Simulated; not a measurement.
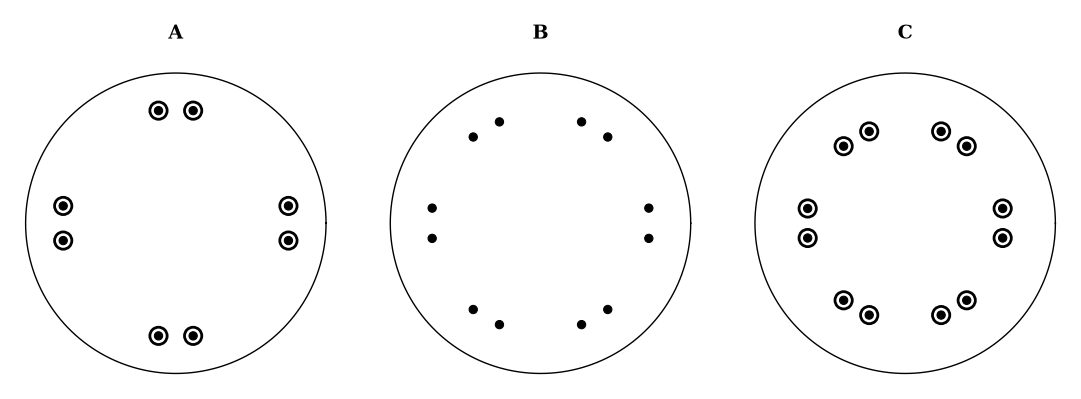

Stereographic projection: filled dots lie in the upper hemisphere, open rings in the lower. Each shows the poles of one general form. The c axis points at the viewer. Computed from the symmetry of the structures below (computed or model cells, partly hypothetical).

**Match each stereogram to its crystal.**
1. Si, P6_3/mmc (No. 194)
2. SnO2, P4₂/mnm (No. 136)
3. AlP, P6_3mc (No. 186)

A is 2 (point group 4/mmm); B is 3 (point group 6mm); C is 1 (point group 6/mmm).

Of two of the runs behind this, the shorter took 23 s of wall time and the longer 17 min, on 2 threads of AMD EPYC 7R13 (Zen 3), plus one NVIDIA H100 GPU for one of the runs. Shared hosts; development build.
